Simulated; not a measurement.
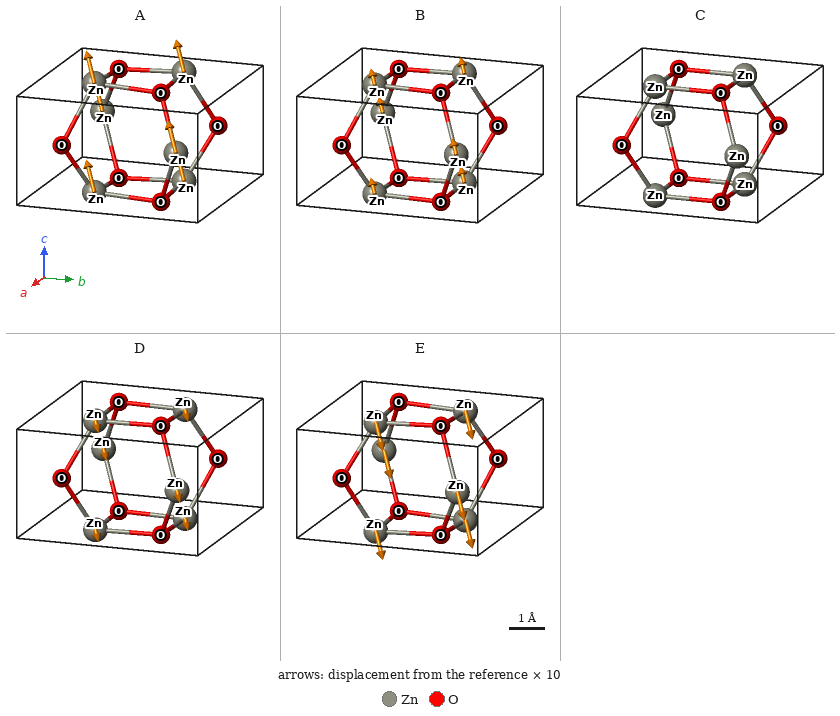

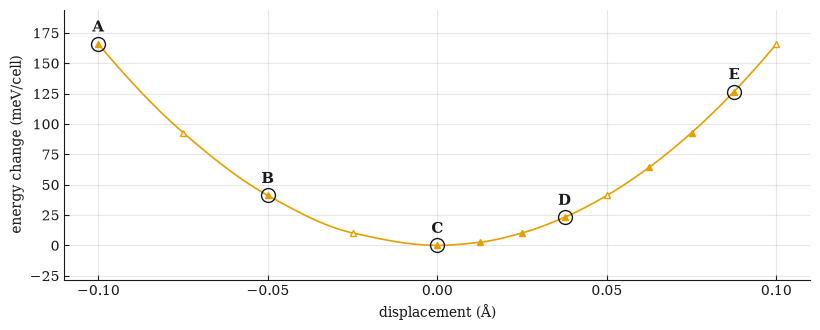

Energy scan for solid ZnO (P4_2/mnm), in which the whole Zn sublattice is shifted rigidly, towards the nearest copy of atom 8 (O) at 1.937 Å, all else fixed. The lettered frames are marked on the plot. Hollow markers are points alike by symmetry, not computed again. A ball-and-stick model of the cell of the calculation, seen slightly off an axis. Orange arrows: displacements from the reference.

Computed with an electronic-structure code, DFT PBEsol, scalar-relativistic, plane waves, PAW. (plane-wave cutoff 420 eV; k-point mesh 6 × 6 × 8; occupations gaussian; smearing width 0.05 eV; no spin polarisation). Energies (free energies at the smearing named) are counted from the relaxed crystal.

### Read off the main features of the energy profile.

The lowest computed point lies at the displacement 0.00 Å (0.0 meV/cell). A fit over the points gives a curvature at zero of about 33 eV/Å² per cell. The well is symmetric. At the highest point the shortest interatomic distance is 1.84 Å, against 1.94 Å in the reference. The distortion takes the space group from P4_2/mnm to Cm.

The computed points:

```csv
displacement (Å),energy change (meV/cell)
−0.1000,165.9
−0.0750,92.8
−0.0500,41.1
−0.0250,10.3
0.0000,0.0
0.0125,2.6
0.0250,10.3
0.0375,23.1
0.0500,41.1
0.0625,64.3
0.0750,92.8
0.0875,126.7
0.1000,165.9
```

Points that are alike by symmetry were computed once.

Cost: 9 of the runs behind this (PBEsol single point; inputs of 8 atoms) took 9.8 to 28 s of wall time each (median 22 s), on 2 threads of Intel Xeon at 2.7 GHz. Launch command: `dft run input.yaml --threads 2 --pin off --max-ram 5120MiB --backend cpu --events-out ev --progress --plain --runs-dir out`. The hosts were shared with other jobs. The program was a development build.
